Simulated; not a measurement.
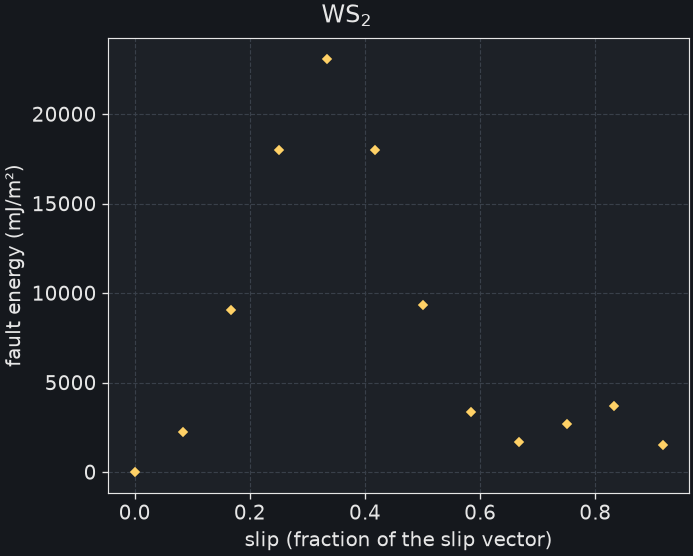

The plot gives the computed fault energy against slip for WS₂, space group R3m (No. 160).

The given structure:
```
CELL_PARAMETERS angstrom
-1.57900 -2.73491 0.00000
1.57900 -2.73491 0.00000
0.00000 0.00000 18.48999
ATOMIC_POSITIONS crystal
W 0.00000 0.00000 0.70950
W 0.33333 0.33333 0.04283
W 0.66667 0.66667 0.37617
S 0.00000 0.00000 0.45980
S 0.33333 0.33333 0.79313
S 0.66667 0.66667 0.12647
S 0.00000 0.00000 0.29050
S 0.33333 0.33333 0.62383
S 0.66667 0.66667 0.95717
```

Method: rigid slide of a crystal across a plane by tilting cell vector c, one fault a cell, unrelaxed, by plane-wave density functional theory with PAW datasets, free energies less that of the undisturbed cell; scalar-relativistic. Level: PBEsol, no spin polarisation.

wave cutoff 420 eV; k mesh 10×10×2; occupations Gaussian; smearing width 0.05 eV; k shift (0, 0, 0) (mesh steps); start as given; height of the cut 0 (fraction of cell vector c); slip vector (1, 1) (multiples of cell vectors a and b).

From this curve and the settings, what does the calculation give for the shear traction and gap on the k mesh at the same points?

The shear traction goes from 0 GPa at slip 0.0000 to −56 GPa at 0.9167, not monotonically, with a high of 191 GPa at 0.2500 and a low of −189 GPa at 0.4167. The gap on the k mesh is closed at 5 of the 12 points and is largest, 1.015 eV, at 0.0000.

```json
{"slip (fraction of the slip vector)": "0.0000", "shear traction (GPa)": "0", "gap on the k mesh (eV)": "1.015"}
{"slip (fraction of the slip vector)": "0.0833", "shear traction (GPa)": "103", "gap on the k mesh (eV)": "0.832"}
{"slip (fraction of the slip vector)": "0.1667", "shear traction (GPa)": "182", "gap on the k mesh (eV)": "0.000"}
{"slip (fraction of the slip vector)": "0.2500", "shear traction (GPa)": "191", "gap on the k mesh (eV)": "0.453"}
{"slip (fraction of the slip vector)": "0.3333", "shear traction (GPa)": "0", "gap on the k mesh (eV)": "0.607"}
{"slip (fraction of the slip vector)": "0.4167", "shear traction (GPa)": "-189", "gap on the k mesh (eV)": "0.483"}
{"slip (fraction of the slip vector)": "0.5000", "shear traction (GPa)": "-167", "gap on the k mesh (eV)": "0.187"}
{"slip (fraction of the slip vector)": "0.5833", "shear traction (GPa)": "-82", "gap on the k mesh (eV)": "0.000"}
{"slip (fraction of the slip vector)": "0.6667", "shear traction (GPa)": "0", "gap on the k mesh (eV)": "0.000"}
{"slip (fraction of the slip vector)": "0.7500", "shear traction (GPa)": "36", "gap on the k mesh (eV)": "0.000"}
{"slip (fraction of the slip vector)": "0.8333", "shear traction (GPa)": "-15", "gap on the k mesh (eV)": "0.000"}
{"slip (fraction of the slip vector)": "0.9167", "shear traction (GPa)": "-56", "gap on the k mesh (eV)": "0.526"}
```

Note: atoms far too close at some points of the scan; gap closes along the scan on a mesh chosen for the insulator; reference crystal is not relaxed.

Timing: 12 of the runs behind this (PBEsol single point; inputs of 9 atoms) needed 9.5 to 29 s of wall time each (median 23 s), on 2 threads of Intel Xeon at 2.7 GHz. Launch command: `dft run input.yaml --threads 2 --pin off --max-ram 5120MiB --backend cpu --events-out ev --progress --plain --runs-dir out`. The hosts were shared, and the program was a development build.
